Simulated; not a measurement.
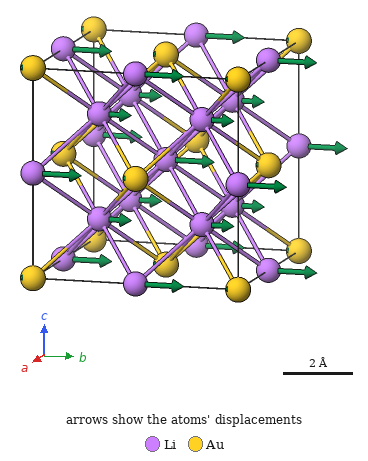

One vibrational mode of crystalline Li3Au at the zone centre. The green arrows are the displacements of the atoms (eigenvector over the root of the mass), of arbitrary overall length and sign. A ball-and-stick model of the conventional cell (4 times the calculation's cell), seen slightly off an axis. Lengths and directions refer to the drawn axes.

All numbers below come from an electronic-structure code, DFT PBEsol, scalar-relativistic, plane waves, PAW. (plane-wave cutoff 420 eV; k-point mesh 12 × 12 × 12; occupations fermi dirac; smearing width 0.15 eV; no spin polarisation)

The frequencies depend somewhat on the k-mesh and the smearing.

> Describe the mode and give its frequency.

This is the T₁u mode (triply degenerate; one member of the set is drawn) at 174 cm⁻¹, the lowest optical level, infrared-active by symmetry. The Li (4b) and Li (8c) sublattices move against the Au sublattice, along b; the kinetic energy is shared as Li 91 %, Au 9 %. In this calculation the crystal has no gap, so free carriers would screen its infrared response.

Run time: a run of the PBEsol phonon calculation behind this took 1.9 min of wall time on one thread of Arm Neoverse N1, with a peak memory of 0.78 GiB. Command: `dft run input.yaml --threads 1 --pin off --max-ram 3072MiB --backend cpu --events-out ev --progress --plain --runs-dir out`. The host was shared, and the program was a development build.
